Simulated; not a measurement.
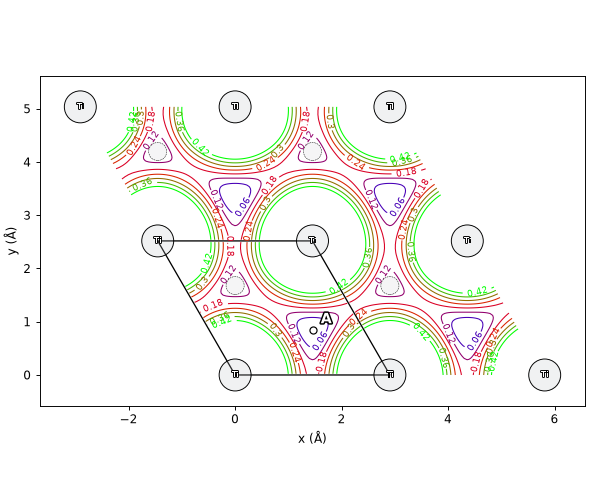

Cl on a Ti(111) slab cut from the Fm-3m phase, its upper half relaxed before the scan (12 atoms of substrate and one adsorbate in a 2 × 2 cell). Cl is moved over the surface cell; relaxed at each place: the height of the adsorbate's atoms; substrate rigid; the origin of the map has the adsorbate above Ti9. Places are given modulo a cell vector. The map is drawn in real space over the plane of the surface. The grid has 6 × 6 points; 10 points were computed and 26 follow by symmetry. Places are given in fractions of the 1 × 1 surface cell. Energies are in eV, from the lowest grid point. Level of theory: DFT PBE, scalar-relativistic, plane waves, PAW. Settings: cutoff 420 eV, k-mesh 6×6×1, gaussian smearing 0.1 eV, no spin polarisation.

In the figure: contour lines labelled in eV (none above 0.42), labelled circles for the atoms of the top layer and small ones for the second layer, the outline of one cell of the 2 × 2 shown, the point A. Between grid points the surface is interpolated.

Q: What is the easiest way out of the well at A, and how high is the barrier?

A: The easiest path leads from the well at a threefold hollow over a third-layer Ti atom, (4/6, 2/6) of the cell vectors to the well at a threefold hollow over a second-layer Ti atom, (2/6, 4/6) of the cell vectors, about 0.086 eV higher. Its highest point lies about 0.16 eV above the bottom of the first well on the interpolated surface, at about (0.05, 0.53) of the cell vectors. Seen from the upper well the barrier is about 0.076 eV. This is the barrier on the constrained surface; relaxing the other coordinates would change it.

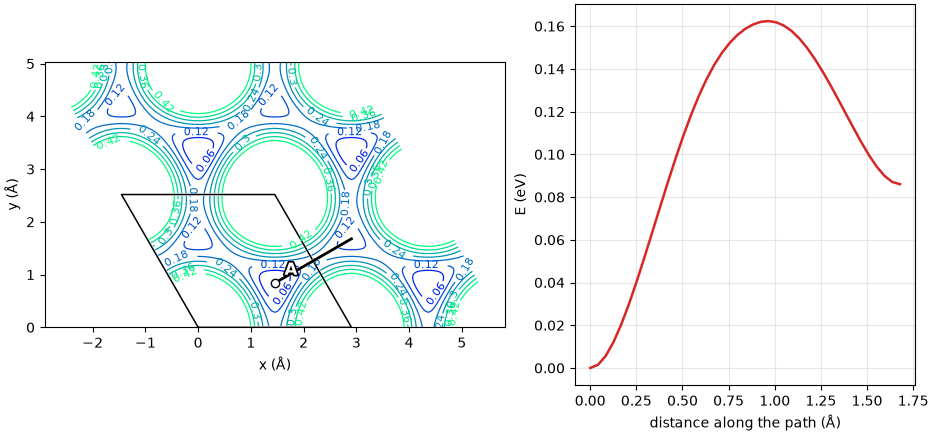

The picture shows contour lines labelled in eV (none above 0.42), a line along the lowest path, the outline of one cell of the 2 × 2 shown, the energy along the path at the right. Between grid points the surface is interpolated.

PAW datasets: the set soft_1.

A run of the calculation behind this (13 atoms in its input) took 9.1 min of wall time on 2 threads of Intel Xeon 6975P-C (Granite Rapids). Launch command: `dft run input.yaml --threads 2 --pin off --max-ram 6144MiB --backend cpu --events-out ev --progress --plain --runs-dir out`. The host was shared, so the time is rough. The program was a development build.
